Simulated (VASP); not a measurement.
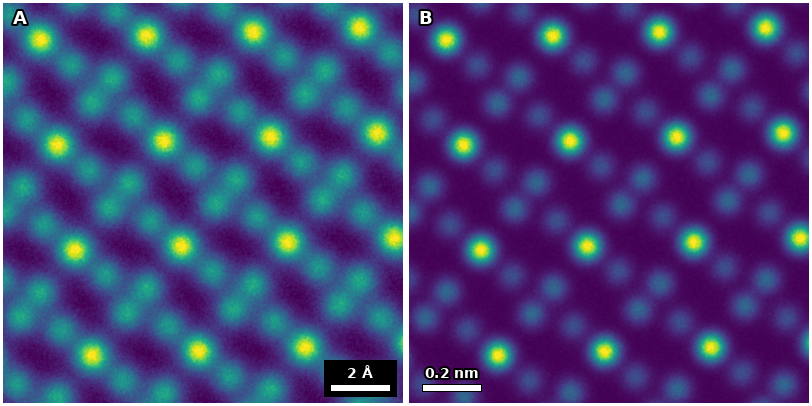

Two simulated images of the same area of DyFe₂Ge₂ (I4/mmm, No. 139) along [111], with a probe of 0.77 Å. One is incoherent Z contrast (Z^1.6 per atom), the other the projected potential of neutral atoms blurred by the probe (iDPC-like, thin sample). Brightness is counted from the darkest point of the image. Shot noise was added. Model: an entry of the Crystallography Open Database, as set up for an electronic-structure calculation.

Q: Which panel is which, and how can one tell?

B is the Z-contrast image and A the potential image. The columns of 1 Fe per repeat reach about 23 % of the brightest peak (1 Dy) in B but about 52 % in A, mainly since the potential grows much more slowly with atomic number.

Time and hardware: the PBE single point behind this (5 atoms in its input) took 43 min of wall time on one MPI rank of Intel Xeon 6975P-C (Granite Rapids). The host was shared with other jobs, which can slow a run.
